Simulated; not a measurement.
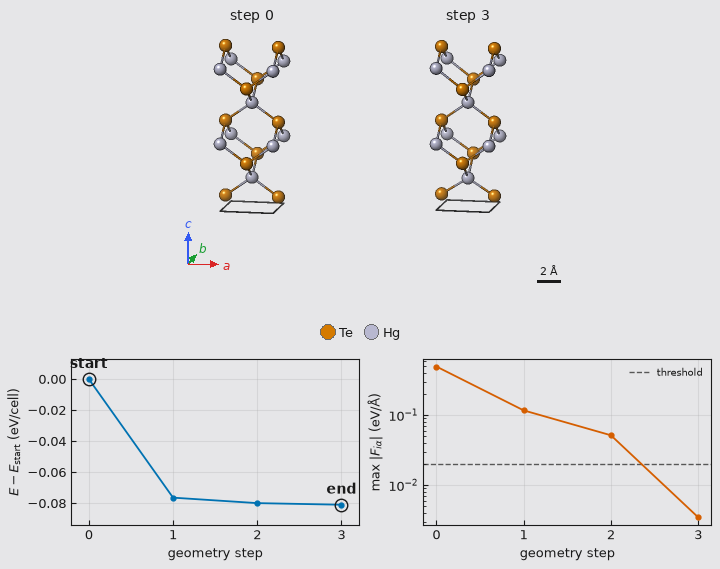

First and last geometry of a relaxation of a slab of composition Hg4Te5 (cut from the F-43m phase), with the history of the run. A ball-and-stick model of the cell of the calculation, outlined in the plane, without the vacuum, seen slightly off an axis.

Case: (1 0 0) slab, atoms relaxed. The slab is the (1 0 0) face of HgTe.

Computed with an electronic-structure code, DFT PBE, scalar-relativistic, plane waves, PAW.

Input file:
```yaml
crystal:
  lattice:
    - [4.7019745438, 0.0, 0.0]
    - [0.0, 4.7019745438, 0.0]
    - [0.0, 0.0, 28.2991923396]
  atoms:
    - { symbol: Te, position: [0.0, 0.5, 0.2650252315] }
    - { symbol: Hg, position: [0.5, 0.5, 0.3237689236] }
    - { symbol: Te, position: [0.5, 0.0, 0.3825126157] }
    - { symbol: Hg, position: [0.0, 0.0, 0.4412563079] }
    - { symbol: Te, position: [0.0, 0.5, 0.5] }
    - { symbol: Hg, position: [0.5, 0.5, 0.5587436921] }
    - { symbol: Te, position: [0.5, 0.0, 0.6174873843] }
    - { symbol: Hg, position: [0.0, 0.0, 0.6762310764] }
    - { symbol: Te, position: [0.0, 0.5, 0.7349747685] }
basis:
  ecutwfc: 420
kpoints:
  mp_grid: { grid: [8, 8, 1] }
hamiltonian:
  xc: pbe
scf:
  occupations: { method: gaussian, width: 0.1 }
output:
  forces: true
  eigenvalues: true
  write_density: true
  write_potential: true
  elf: true
  volumetric_format: npy
relax:
  adjacent_minimum: "off"
  f_tol: 0.02
  max_steps: 60
efield:
  axis: 3
  dipole_correction: true
  ramp_width: 0.04
```

Launched with:
```bash
dft run input.yaml --threads 1 --pin off --max-ram 2560MiB --backend cpu --events-out ev --progress --plain --runs-dir out
```

**What do the curves and the structures tell?**

It converged. The largest moves relative to the structure's centre, 0.096 Å, are those of Te1 and Te9. Te9 goes along the normal (−c). By element the largest moves are Te 0.096 Å, Hg 0.071 Å. The lattice vectors keep their values. Among the contacts that change: Hg8–Te9 2.879 → 2.786 Å, Hg2–Te3 2.879 → 2.944 Å, Hg6–Te7 2.879 → 2.849 Å, Hg4–Te5 2.879 → 2.888 Å. Among the angles between lasting bonds that change: Te9–Hg8–Te9 109.5° → 115.1°, Hg8–Te9–Hg8 109.5° → 115.1°, Te7–Hg8–Te7 109.5° → 106.0°. The energy falls by 80.9 meV per cell of the calculation in 3 geometry steps. Largest force component: 0.5 eV/Å at the start, 0.0035 eV/Å at the end.

The PBE relaxation behind this (9 atoms in its input) needed 6.5 min of wall time on one thread of virtual AMD Turin (Zen 5), with a peak memory of 1.4 GiB. The host was shared, so the time is rough. The program was a development build.
